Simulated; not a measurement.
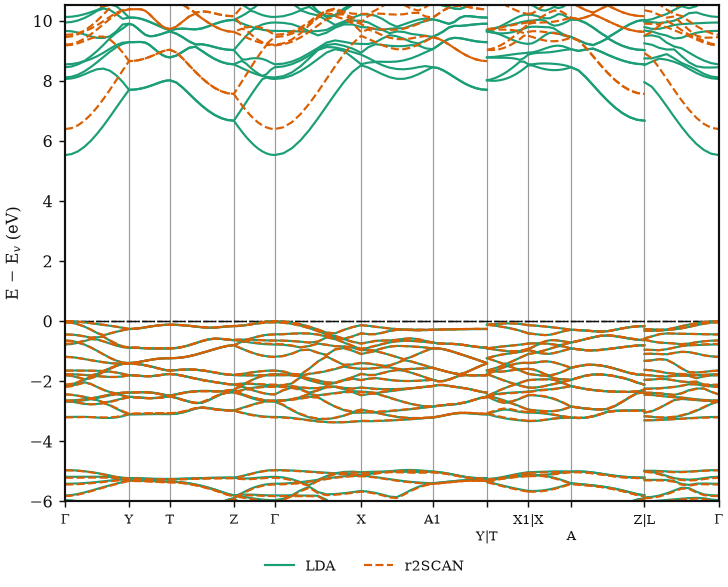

Band structures of SiO2, space group Fddd, 12 atoms in the primitive cell (a = 8.74 Å, b = 7.73 Å, c = 5.27 Å, α = 82.15°, β = 61.16°, γ = 36.69°), by two methods on the same cell. Each is counted from its own valence-band top.

Q: How do the methods compare?

A: LDA gives a gap of 5.53 eV along the path and r2SCAN gives a gap of 6.39 eV along the path. Over the top 3 filled bands the two differ by under 0.01 eV on average.

Settings. LDA: built-in PAW, no spin polarisation, no spin-orbit coupling, 7×7×7 k mesh, 420 eV cutoff, Fermi-Dirac smearing of 0.05 eV. r2SCAN: built-in PAW, no spin polarisation, no spin-orbit coupling, 7×7×7 k mesh, 500 eV cutoff, Fermi-Dirac smearing of 0.05 eV.

In reduced coordinates of the cell that was run, Y is (0.5, 0, 0.5), T is (1, 0.5, 0.5), Z is (0.5, 0.5, 0), X is (0, 0.338, 0.338), A1 is (0.5, 0.213, 0.713), X1 is (1, 0.662, 0.662), A is (0.5, 0.787, 0.287) and L is (0.5, 0.5, 0.5). Bands are joined in order of energy. The PAW data sets were made with another functional. LDA, GGA and most meta-GGA functionals understate gaps. The usual form of SiO2 is α-quartz.

Wall-clock times with 12 atoms in the input: LDA band structure, 13 s; r2SCAN band structure, 19 s. They ran on 4 threads of Intel Xeon 6975P-C (Granite Rapids). Each time covers all that its run computed. The hosts were shared with other jobs. The program was a development build.
